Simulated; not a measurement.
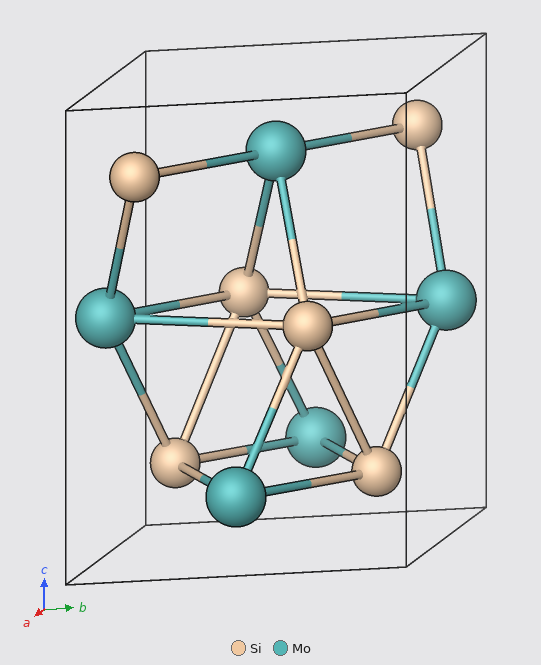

This ball-and-stick model is shown slightly off an axis. The parallelepiped is the simulation cell.

The input file of the run:
```yaml
crystal:
  lattice:
    - [4.7214962421, 0.0, 0.0]
    - [-2.3607481211, 4.0889356895, 0.0]
    - [0.0, 0.0, 6.379536128]
  atoms:
    - { symbol: Si, position: [0.163860372, 0.836139628, 0.8333333333] }
    - { symbol: Si, position: [0.327720744, 0.163860372, 0.1666666667] }
    - { symbol: Si, position: [0.836139628, 0.672279256, 0.5] }
    - { symbol: Si, position: [0.836139628, 0.163860372, 0.8333333333] }
    - { symbol: Si, position: [0.672279256, 0.836139628, 0.1666666667] }
    - { symbol: Si, position: [0.163860372, 0.327720744, 0.5] }
    - { symbol: Mo, position: [0.5, 0.0, 0.5] }
    - { symbol: Mo, position: [0.0, 0.5, 0.1666666667] }
    - { symbol: Mo, position: [0.5, 0.5, 0.8333333333] }
basis:
  ecutwfc: 500
kpoints:
  mp_grid: { grid: [12, 12, 6] }
hamiltonian:
  xc: r2scan
scf:
  occupations: { method: gaussian, width: 0.03 }
output:
  forces: true
  stress: true
  eigenvalues: true
  write_density: true
  write_potential: true
  elf: true
  volumetric_format: npy
```
Run as:
```sh
dft run input.yaml --threads 2 --pin off --max-ram 5120MiB --backend cpu --events-out ev --progress --plain --runs-dir out
```

Calculation details: DFT r2SCAN, scalar-relativistic, plane waves, PAW; E_cut = 500 eV, k-point mesh 12×12×6, Gaussian smearing of 0.03 eV, no spin polarisation.

**What does the calculation say: metal or gapped?**

A semiconductor at this level, with a gap of 0.17 eV on the k-mesh (the true edges may lie between mesh points, so the gap can be somewhat smaller).

**Under what pressure is the structure?**

The computed pressure is -4.2 GPa (stretched: it would shrink). The stress isn't hydrostatic: its largest component is 9.7 GPa in size.

It goes back to a structure listed in the Materials Project. The cell was then strained or its atoms displaced on purpose. It was run through an electronic-structure code as a DFT input.

At this level of theory the run's own cell isn't at rest (stretched, at -4 GPa), so its distances can differ from those at equilibrium, the more so the softer the solid.

Run time: the r2SCAN single point behind this (9 atoms in its input) took 83 s (wall time) on 2 threads of Intel Xeon at 2.5 GHz (Skylake/Cascade Lake), with a peak memory of 0.81 GiB. The host was shared, so the time is rough. The program was a development build.
